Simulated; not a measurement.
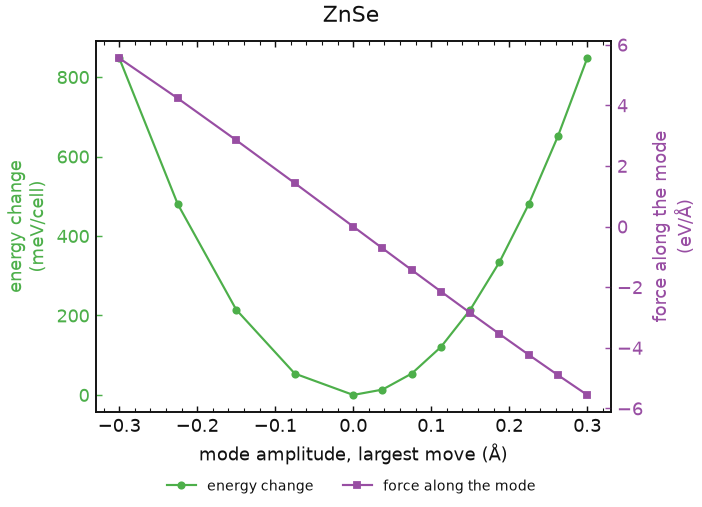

Plotted: energy change and force along the mode against mode amplitude for ZnSe, space group F-43m (No. 216).

Structure:
```yaml
crystal:
  lattice:
    - [0.00000, -2.83380, -2.83380]
    - [0.00000, 2.83380, -2.83380]
    - [5.66760, 0.00000, 0.00000]
  atoms:
    - { symbol: Zn, position: [0.50000, 0.50000, 0.50000] }
    - { symbol: Zn, position: [0.00000, 0.00000, 0.00000] }
    - { symbol: Se, position: [0.00000, 0.50000, 0.25000] }
    - { symbol: Se, position: [0.50000, 0.00000, 0.75000] }
```

Displacement pattern for amplitude 1 (x, y, z for each atom, in the order of the cell):
```tsv
atom	x	y	z
Zn1	-1.00	0.00	0.00
Zn2	1.00	0.00	0.00
Se3	0.00	0.00	0.00
Se4	0.00	0.00	0.00
```

How it was computed, with an electronic-structure code: a normal mode of the cell frozen into a crystal at growing amplitude, by plane-wave density functional theory with PAW datasets, free energies less that of the undisturbed cell; scalar-relativistic. Level: r2SCAN, no spin polarisation.

- wave cutoff: 500 eV
- k mesh: 8×8×6
- occupations: Gaussian
- smearing width: 0.05 eV
- k shift: (0, 0, 0) (mesh steps)
- start: as given

The points at mode amplitude −0.225, −0.075, 0.15 and 0.3 follow from computed ones by symmetry.

**Is the starting structure at a minimum along this coordinate?**

Yes: the energy rises on both sides of the starting structure, which is therefore a minimum along this path.

**How does the force along the mode vary with mode amplitude?**

It falls from 5.6 eV/Å at mode amplitude −0.3000 Å to −5.6 eV/Å at 0.3000 Å, and changes sign near 0.000 Å.

**What does the calculation give for the harmonic force constant k (E = k x²/2 near the start)?**

19.1 eV/Å².

**What does the calculation give for the phonon wavenumber?**

200 cm⁻¹.

Note: reference crystal is not relaxed.

Cost: 9 of the runs behind this (r2SCAN single point; inputs of 4 atoms) took 15 to 22 s of wall time each (median 20 s), on 2 threads of virtual AMD Turin (Zen 5). Launch command: `dft run input.yaml --threads 2 --pin off --max-ram 5120MiB --backend cpu --events-out ev --progress --plain --runs-dir out`. The hosts were shared, and the program was a development build.
